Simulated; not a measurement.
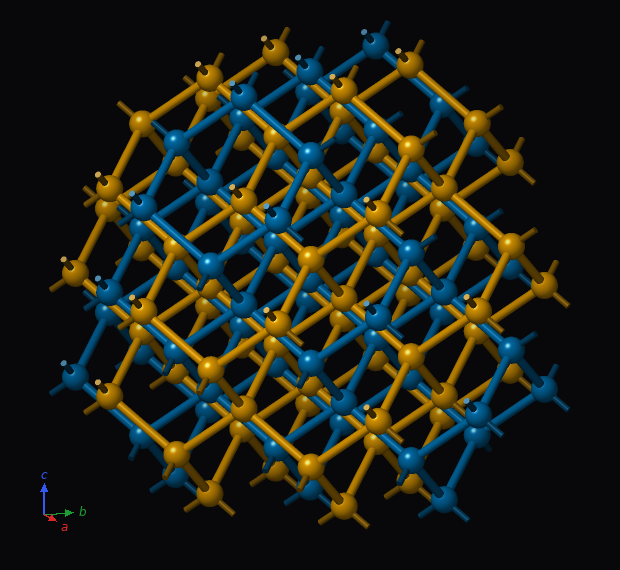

The picture shows a finite piece of the underlying net of a crystal structure, nodes on the atoms' positions. Colours tell the separate nets apart. Short stubs are edges that leave the cut-out.

> Classify the net: periodicity, connectivity, name.

A uninodal 4-connected, three-periodic net, with two interpenetrating copies. It is the dia net, known from diamond, zinc blende and cristobalite.

> Give point symbol and coordination sequence.

6⁶, sequence 4, 12, 24, 42, 64.

Where the net comes from. Cu₂O (space group Pn-3m, No. 224): the input geometry of an electronic-structure calculation (not necessarily at equilibrium). Bonds are taken as Cu–O below 2.1 Å. Atoms with one bond or none are removed and atoms with two bonds are replaced by edges, until no such atom is left. O is a 4-connected node. Cu becomes part of the edges.

Time and hardware: the run behind this (6 atoms in its input) took 4.1 s of wall time on 2 threads (processor not recorded). The program was a development build.
